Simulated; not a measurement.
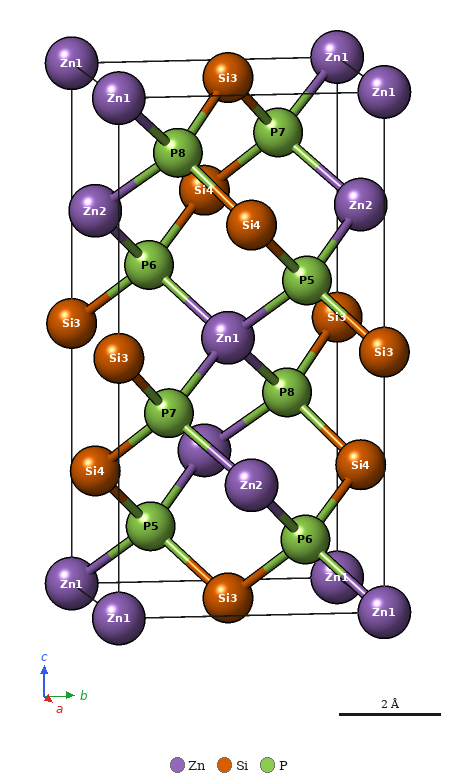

Fig. 1: The input geometry (ball-and-stick view of the cell 2 times as large as that of the calculation, set on its symmetry axes, seen slightly off an axis; atoms are numbered from 1 in the order of the input). An atom can appear more than once, as a periodic image. Near neighbours in the periodic cell (some may lie outside the picture): Zn has 4 P at 2.36 Å; Si has 4 P at 2.26 Å; P has 2 Si at 2.26 Å and 2 Zn at 2.36 Å.

# Run report: ZnSiP2, band-structure calculation

System: ZnSiP2 (I-42d, 8 atoms in the cell).
Method: DFT r2SCAN, scalar-relativistic, plane waves, PAW, no spin polarisation.

The structure derives from a Materials Project entry. Figures and captions count atoms from 1; the log counts them from 0 in places.

### Output
```
scf.n_extra_bands = 20 over 26 filled bands (N_el = 52.0): the run solves 46 bands
Engine: dft, x86_64-unknown-linux-gnu
Pseudopotentials: kind: paw
Pseudopotential: Zn, paw, valence charge 12, recommended cutoff 500 eV (meta_gga), Zn.paw
Pseudopotential: Si, paw, valence charge 4, recommended cutoff 500 eV (meta_gga), Si.paw
Pseudopotential: P, paw, valence charge 5, recommended cutoff 500 eV (meta_gga), P.paw
Functional definition: r2SCAN
  parameter k0 = 0.174
  parameter k1 = 0.065
  parameter a1 = 4.9479
  exchange = r2scan_x(k0 = k0, k1 = k1, a1 = a1)
  correlation = r2scan_c
Crystal: 8 atoms, lattice volume = 151.334 Å³
Basis set: ecut = 500 eV, 3819 PW (Γ), exchange–correlation on 192×192×192 points (64 copies of the dense FFT grid, shifted against one another)
Bands: 46, of which v1, the nominal top of the filled ones, is band 26 counted from 1 (25 counted from 0)
Symmetry: 8 space group operations
Space group: I-42d (ITA 122), of the structure as read, at distance tolerance 5.3e-5 Å
k-points: 59 of 512 (time reversal used)
Non-local potential: Zn, projectors of the file, l = 0: 2, l = 1: 2, l = 2: 3, l = 3: 1
Non-local potential: Si, projectors of the file, l = 0: 2, l = 1: 2, l = 2: 2
Non-local potential: P, projectors of the file, l = 0: 2, l = 1: 2, l = 2: 2
PAW form: soft (Blöchl's): semilocal exchange-correlation on the pseudo side does not see the compensation charge
PAW frozen core: Zn, regenerated for the run's functional (the file was generated under x = pbe(κ = 0.804, μ = 0.2195149727645171), c = pbe(β = 0.06672455060314922))
PAW frozen core: Si, regenerated for the run's functional (the file was generated under x = pbe(κ = 0.804, μ = 0.2195149727645171), c = pbe(β = 0.06672455060314922))
PAW frozen core: P, regenerated for the run's functional (the file was generated under x = pbe(κ = 0.804, μ = 0.2195149727645171), c = pbe(β = 0.06672455060314922))
PAW one-centre angular grid: Zn, 590 points (default); XC on 261 of its mesh's 2673 points in the sphere
PAW one-centre angular grid: Si, 302 points (default); XC on 160 Gauss nodes
PAW one-centre angular grid: P, 302 points (default); XC on 160 Gauss nodes
Initial density: superposition of atomic densities (neutral atoms: chi_scale 0, normalization atom), corrected by the library's trained network
Initial wavefunctions: pseudopotential atomic-orbital guess
Functional: x = r2scan, c = r2scan; τ floored in thin density (d = 2e-4 eV/Å³)
SCF iter   1: F=—  HF=-10969.341859 eV  |F-HF|=—  |Δ(HF+E_count)|=         —  Δρ=1.12e-2  dr2=1.33e-1  dr2_τ=4.63e-2  ethr=1.77e-3  ⟨swp⟩=8.7  Hψ=16458  notcnv=0  defer=140
preconditioner: auto → Resta (q_TF=auto, 2.283 Å⁻¹)  ε∞=3.9  [insulator: Δε(μ)=1.538 eV  Ē_g=12.680 eV  σ=0.020 eV  W_gap=1.00  n_scr=30 (ndim 8)  ℏωp=21.8 eV  f_vac=0.000  D(μ)=0.00/eV (n_scr^D=0)  ε∞_Penn≈3.9]
SCF iter   2: F=—  HF=-10969.373941 eV  |F-HF|=—  |Δ(HF+E_count)|=   3.21e-2  Δρ=2.91e-3  dr2=9.29e-3  dr2_τ=5.16e-4  ethr=2.56e-4  ⟨swp⟩=2.7  Hψ=4934  notcnv=0  defer=806
SCF iter   3: F=—  HF=-10969.366608 eV  |F-HF|=—  |Δ(HF+E_count)|=   7.33e-3  Δρ=2.43e-3  dr2=5.93e-3  dr2_τ=4.08e-5  ethr=1.79e-5  ⟨swp⟩=3.0  Hψ=3828  notcnv=0  defer=806
SCF iter   4: F=—  HF=-10969.365774 eV  |F-HF|=—  |Δ(HF+E_count)|=   8.34e-4  Δρ=4.39e-4  dr2=1.83e-4  dr2_τ=4.72e-6  ethr=1.14e-5  ⟨swp⟩=3.0  Hψ=3817  notcnv=0  defer=806
SCF iter   5: F=—  HF=-10969.365777 eV  |F-HF|=—  |Δ(HF+E_count)|=   3.14e-6  Δρ=1.21e-4  dr2=1.68e-5  dr2_τ=9.44e-7  ethr=3.52e-7  ⟨swp⟩=3.0  Hψ=3446  notcnv=0  defer=806
SCF iter   6: F=—  HF=-10969.365790 eV  |F-HF|=—  |Δ(HF+E_count)|=   1.31e-5  Δρ=2.21e-5  dr2=7.33e-7  dr2_τ=2.04e-8  ethr=3.24e-8  ⟨swp⟩=2.3  Hψ=3203  notcnv=0  defer=806
SCF iter   7: F=-10969.365790 eV  HF=-10969.365790 eV  |F-HF|=4.24e-8  |Δ(HF+E_count)|=   1.83e-7  Δρ=7.53e-6  dr2=5.74e-8  dr2_τ=6.01e-10  ethr=1.92e-10  ⟨swp⟩=18.0  Hψ=24186  notcnv=0
SCF 1 converged in 7 iterations: F = -10969.365790 eV  dr2 = 5.74e-8
  greatest PAW one-centre occupation: 0.981 electrons in one spin orbital (limit 2), on the Zn atom at site 0 (counted from 0), in its partial waves of l = 2
NSCF: frozen V_eff on 130 k-points
NSCF: frozen V_eff on 163 k-points
SCF converged after 7 iterations
Free energy (F): -10969.365790 eV
Harris-Foulkes:  -10969.365790 eV  (|F-HF|=4.24e-8)
Internal energy: -10969.365790 eV  (E = F + TS)
E sigma→0 (E₀):  -10969.365790 eV
Fermi energy:    7.483081 eV
--- Per-component energies (eV) ---
  E_band       = 35.643573
  E_kinetic    = 626.653201
  E_local      = -4497.596797  (includes V_loc(G=0)·N_el)
  E_nonlocal   = 1410.688071
  E_hartree    = 1895.728004
  E_xc         = -588.323038
  E_vxc        = -472.792936  (∫ρ·V_xc dr)
  E_paw        = -7035.026318  (= ΣΔE_a)
  E_vpaw       = -844.780347  (= ΣTr[D̂ρ^β])
  E_aug_tail   = -0.000085  (compensation charges beyond the density's cutoff)
  E_vtau       = 22.025849  (kinetic-family band-sum trace: ∫τ·v_τ [+ j·A + Jᵃ·Aᵃ] dr)
  E_ewald      = -2780.607357
  E_core_change = -0.881472  (= ΣΔE_core)
  E_smearing   = -0.000000  (= −TS)
  E_closure    = 0.000000  (closes the sum)
  Σ components = -10969.365790   (vs F -10969.365790, Δ=0.00e0)
--- Forces (eV/Å), atoms counted from 1 ---
  atom   1  Zn    -0.00000000     0.00000000    -0.00000000
  atom   2  Zn    -0.00000000    -0.00000000     0.00000000
  atom   3  Si     0.00000000    -0.00000000     0.00000000
  atom   4  Si     0.00000000     0.00000000     0.00000000
  atom   5  P     -0.00104727     0.00000000     0.00000000
  atom   6  P      0.00104727    -0.00000000    -0.00000000
  atom   7  P      0.00000000     0.00104727     0.00000000
  atom   8  P      0.00000000    -0.00104727    -0.00000000
  max |Σ_I F_I| component: 3.82e-17 eV/Å
--- Stress (GPa, compression-positive) ---
       -0.003127       0.000000       0.000000
        0.000000      -0.003127      -0.000000
        0.000000      -0.000000      -0.010192
  P = ⅓ Tr σ = -0.0055 GPa (-0.055 kbar)
--- Band table (eV; the first three rows and the last of 59) ---
  k-point 0: bands = ["-6.9340", "-3.8598", "-3.8509", "-3.8509", "-2.2255", "-0.2693", "-0.2008", "-0.2008", "-0.1896", "-0.0514", "-0.0367", "-0.0214", "0.0899", "0.0913", "0.0913", "0.2703", "1.8114", "2.1731", "2.1731", "2.5074", "3.0672", "4.2644", "4.2644", "6.5760", "6.5760", "6.7049", "8.2612", "8.8755", "9.8727", "10.3019", "10.3019", "10.4621", "11.8548", "11.8548", "12.3816", "12.7753", "12.8974", "13.8885", "13.9033", "13.9033", "16.2169", "16.2577", "17.6230", "18.0528", "18.0528", "18.4144"]
  k-point 1: bands = ["-6.8194", "-4.0953", "-3.9770", "-3.8650", "-2.0142", "-0.3447", "-0.2571", "-0.2042", "-0.1686", "-0.0913", "-0.0749", "-0.0027", "0.0376", "0.1088", "0.1374", "0.3667", "1.7067", "2.2710", "2.2727", "2.8475", "3.0938", "4.1518", "4.4734", "5.6977", "6.3033", "6.5291", "8.5886", "9.6903", "10.0221", "10.3138", "10.6294", "11.0445", "11.4228", "11.4751", "12.3503", "12.6354", "13.4570", "13.6394", "14.6665", "14.9276", "15.6903", "15.8417", "16.5627", "16.8489", "17.3339", "17.5568"]
  k-point 2: bands = ["-6.4926", "-4.5574", "-4.2299", "-3.9410", "-1.5928", "-0.5087", "-0.2502", "-0.2082", "-0.1373", "-0.1325", "-0.1250", "-0.0189", "0.0251", "0.0914", "0.1581", "0.2650", "1.4385", "2.0634", "3.0251", "3.2948", "3.6086", "4.1423", "4.6438", "5.0957", "5.5360", "6.3872", "9.0112", "9.9664", "10.1528", "10.8390", "11.0050", "11.1979", "11.8575", "11.9083", "12.0096", "12.7389", "13.6388", "13.6866", "14.5326", "14.9541", "15.4955", "15.5693", "15.8589", "16.0486", "16.4700", "16.9540"]
  k-point 58: bands = ["-5.9011", "-5.9011", "-3.8988", "-3.8988", "-0.8876", "-0.8876", "-0.2126", "-0.2126", "-0.1515", "-0.1515", "-0.0710", "-0.0710", "0.0250", "0.0250", "0.2808", "0.2808", "2.7250", "2.7250", "2.8972", "2.8972", "4.4745", "4.4745", "4.7477", "4.7477", "5.5323", "5.5323", "8.4793", "8.4793", "8.6841", "8.6841", "9.5588", "9.5588", "10.9501", "10.9501", "13.5704", "13.5704", "13.9669", "13.9669", "15.4424", "15.4424", "17.2617", "17.2617", "17.9400", "17.9400", "18.4077", "18.4077"]
--- Löwdin populations: 8 sites ---
  site symbol       q [e]
     0     Zn     10.7305
     1     Zn     10.7305
     2     Si      3.5896
     3     Si      3.5896
     4      P      5.6562
     5      P      5.6562
     6      P      5.6562
     7      P      5.6562
  spilling = 0.014138 (of n_electrons = 52.000000)
--- Bader charges: 8 sites ---
  site symbol  charge [e]  shift [e]
     0     Zn      0.6657     0.0012
     1     Zn      0.6657     0.0012
     2     Si      2.1329     0.0326
     3     Si      2.1329     0.0326
     4      P     -1.3993     0.0157
     5      P     -1.3993     0.0157
     6      P     -1.3993     0.0157
     7      P     -1.3993     0.0157
  estimated error of the sums over rays = 3.5e-4 e
```

### File bader_charges.tsv
```
# site	symbol	x_ang	y_ang	z_ang	partial_charge_e	electrons	volume_ang3	relative_density_drop	shared_charge_e	partial_wave_shift_e
# quadrature_error_electrons = 3.5e-4
0	Zn	0.0000	0.0000	0.0000	0.66568	29.33432	14.19	-	0.66568	0.00124
1	Zn	0.0000	2.6886	2.6169	0.66569	29.33431	14.19	-	0.66569	0.00124
2	Si	0.0000	0.0000	5.2338	2.13288	11.86712	8.72	-	2.13288	0.03259
3	Si	2.6886	0.0000	2.6169	2.13288	11.86712	8.72	-	2.13288	0.03259
4	P	1.4348	1.3443	1.3085	-1.39929	16.39929	26.38	-	-1.39929	0.01567
5	P	1.2538	1.3443	6.5423	-1.39930	16.39930	26.38	-	-1.39930	0.01567
6	P	1.3443	3.9424	-1.3085	-1.39927	16.39927	26.38	-	-1.39927	0.01567
7	P	1.3443	-1.2538	3.9254	-1.39927	16.39927	26.37	-	-1.39927	0.01567
```

### File populations.tsv
```
# site	symbol	l	j	q
# orbitals = lowdin
# n_electrons = 52.000000
# spilling = 0.014138
0	Zn	0_4S	-	0.775298
0	Zn	2_3D	-	9.955167
1	Zn	0_4S	-	0.775298
1	Zn	2_3D	-	9.955167
2	Si	0_3S	-	1.137017
2	Si	1_3P	-	2.452559
3	Si	0_3S	-	1.137017
3	Si	1_3P	-	2.452559
4	P	0_3S	-	1.536354
4	P	1_3P	-	4.119835
5	P	0_3S	-	1.536354
5	P	1_3P	-	4.119835
6	P	0_3S	-	1.536354
6	P	1_3P	-	4.119835
7	P	0_3S	-	1.536354
7	P	1_3P	-	4.119835
```

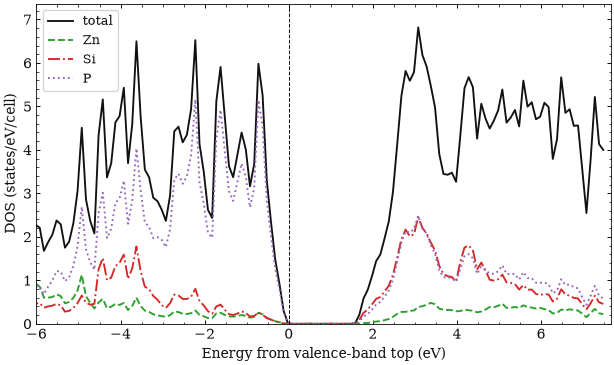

Fig. 2: Density of states (projected on Löwdin-orthogonalised atomic shells), with energies from the valence-band top. There is a gap of 1.56 eV on the k-point mesh.

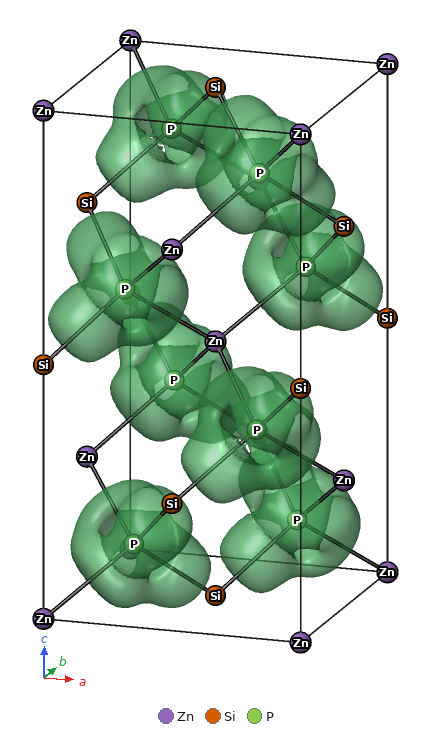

Fig. 3: Isosurface of the ELF at 0.7 (green), seen at an oblique angle. Core shells and regions of very low density are left out. Sticks mark near contacts. The outline is the cell set on symmetry axes. Values along some short contacts: Si–P (2.26 Å): the ELF peaks at about 0.95 between the atoms, which marks localised, shared-pair bonding. Zn–P (2.36 Å): the ELF is about 0.65 at the midpoint. The fields are those of the smooth PAW valence density.

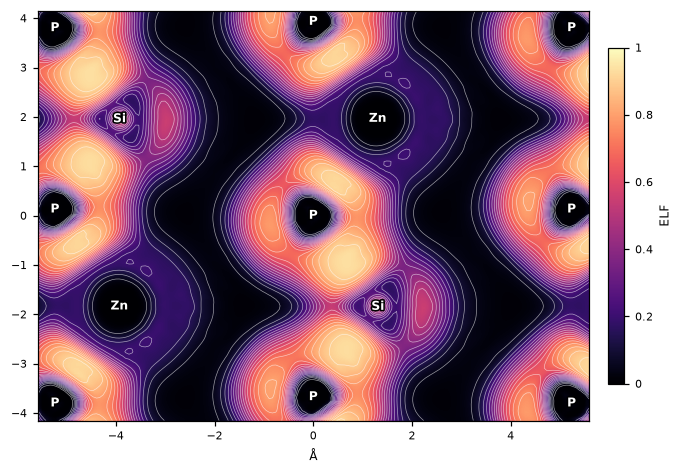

Fig. 4: ELF on the (110) plane of the conventional cell. Zn–P (2.36 Å): the ELF is about 0.65 at the midpoint.

The run was set up as follows.

### The input
```yaml
crystal:
  lattice:
    - [-2.6886150929, 2.6886150929, 5.2338202184]
    - [2.6886150929, -2.6886150929, 5.2338202184]
    - [2.6886150929, 2.6886150929, -5.2338202184]
  atoms:
    - { symbol: Zn, position: [0.0, 0.0, 0.0] }
    - { symbol: Zn, position: [0.75, 0.25, 0.5] }
    - { symbol: Si, position: [0.5, 0.5, 0.0] }
    - { symbol: Si, position: [0.25, 0.75, 0.5] }
    - { symbol: P, position: [0.375, 0.3918353839, 0.5168353839] }
    - { symbol: P, position: [0.875, 0.8581646161, 0.4831646161] }
    - { symbol: P, position: [0.6081646161, 0.125, 0.9831646161] }
    - { symbol: P, position: [0.1418353839, 0.625, 0.0168353839] }
basis:
  ecutwfc: 500
kpoints:
  mp_grid: { grid: [8, 8, 8] }
  band_path:
    path:
      - [[0.0, 0.0, 0.0], [0.0, 0.0, 0.5], [0.25, 0.25, 0.25], [0.0, 0.5, 0.0], [0.0, 0.0, 0.0], [0.5, 0.5, -0.5], [0.315972, 0.684028, -0.315972]]
      - [[-0.315972, 0.315972, 0.315972], [0.0, 0.0, 0.0]]
      - [[0.0, 0.0, 0.5], [-0.13194401, 0.13194401, 0.5]]
      - [[0.5, 0.5, -0.13194401], [0.5, 0.5, -0.5]]
    npoints: 14
hamiltonian:
  xc: r2scan
scf:
  occupations: { method: gaussian, width: 0.02 }
  n_extra_bands: 20
output:
  forces: true
  stress: true
  eigenvalues: true
  populations: true
  dos: { projected: true, de: 0.02, nscf_kmesh: { grid: [12, 12, 12] } }
  bader: true
  write_density: true
  write_potential: true
  elf: true
  volumetric_format: npy
```

Run as:
```bash
dft run input.yaml --threads 2 --pin off --max-ram 5120MiB --backend cpu --events-out ev --progress --plain --runs-dir out
```

### Results in brief

```json
{"quantity": "outcome", "value": "converged"}
{"quantity": "space group (tolerance 0.01 Å)", "value": "I-42d (122)"}
{"quantity": "electrons treated", "value": "52"}
{"quantity": "free energy", "value": "−10969.3658 eV"}
{"quantity": "Fermi energy", "value": "7.483 eV"}
{"quantity": "gap on the k-point mesh", "value": "1.56 eV"}
{"quantity": "gap on the band path", "value": "1.56 eV"}
{"quantity": "pressure", "value": "−0.01 GPa"}
{"quantity": "largest force (length of the vector)", "value": "0.001 eV/Å"}
{"quantity": "hardware", "value": "2 threads of Intel Xeon (Sapphire Rapids), 192 GiB of memory available, shared host"}
{"quantity": "wall time", "value": "3.4 min (CPU time 6.6 min)"}
{"quantity": "peak memory", "value": "1.4 GiB"}
```
